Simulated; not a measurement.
Start from this file.

```
Al
1.0
     2.81621    0.00000    0.00000
    -1.40811    2.43891    0.00000
     0.00000    0.00000   14.79657
Al
6
Direct
  0.66667 0.33333 0.61149
  0.33333 0.66667 0.38851
  0.00000 0.00000 0.76690
  0.66667 0.33333 0.07770
  0.33333 0.66667 0.92230
  0.00000 0.00000 0.23310
```

### Describe what this structure looks like.

The element is aluminium. Space group P-3m1 (No. 164), lattice primitive hexagonal. The cell holds six atoms. Al takes three kinds of site: 2d with nine Al at 2.82 Å; 2c with twelve Al in a cuboctahedral arrangement at 2.82 Å; 2d with twelve Al in a cuboctahedral arrangement at 2.82 Å. The contacts within bonding distance build Al layers parallel to (001).

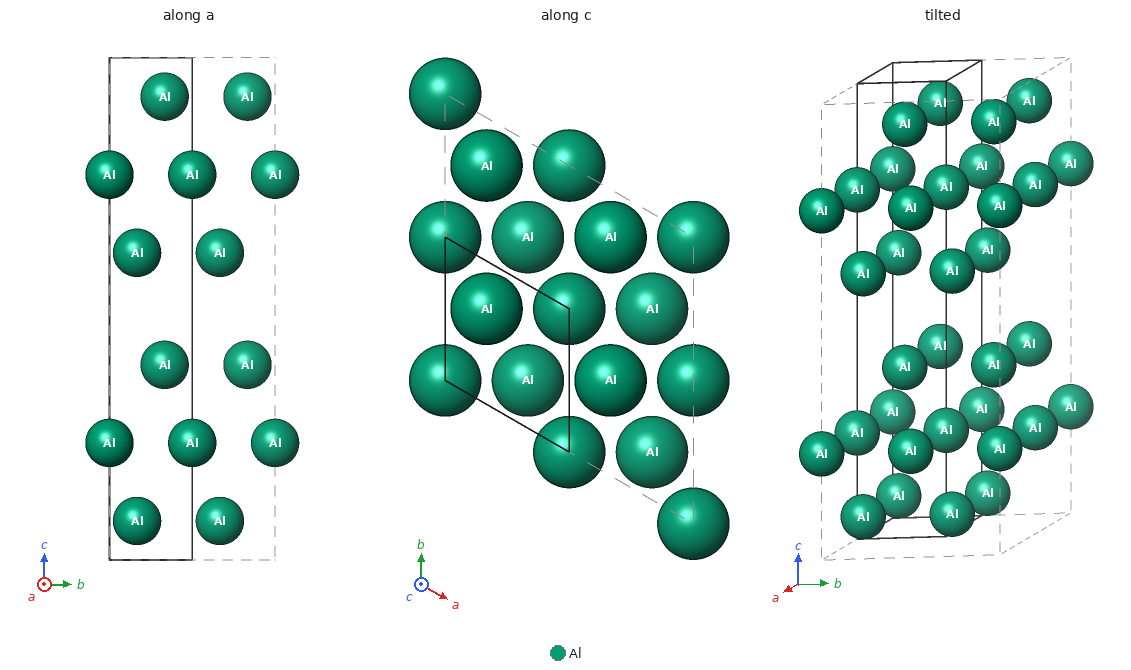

The figure gives a spheres-only picture of the atoms, viewed along the a axis, along the c axis and slightly off an axis. Solid lines give the conventional unit cell, repeated here 2×2×1 times. Colours: aluminium teal.

Starting structure: a structure as deposited in the Crystallography Open Database. The crystal was then opened or pressed together across a cut. It went into a calculation with the program.

Timing: the PBE+D3(BJ) single point behind this (6 atoms in its input) took 6.5 s of wall time on 2 threads of Intel Xeon 6975P-C (Granite Rapids), with a peak memory of 0.67 GiB. Launch command: `dft run input.yaml --threads 2 --pin off --max-ram 5120MiB --backend cpu --events-out ev --progress --plain --runs-dir out`. The host was shared, so the time is rough. The program was a development build.
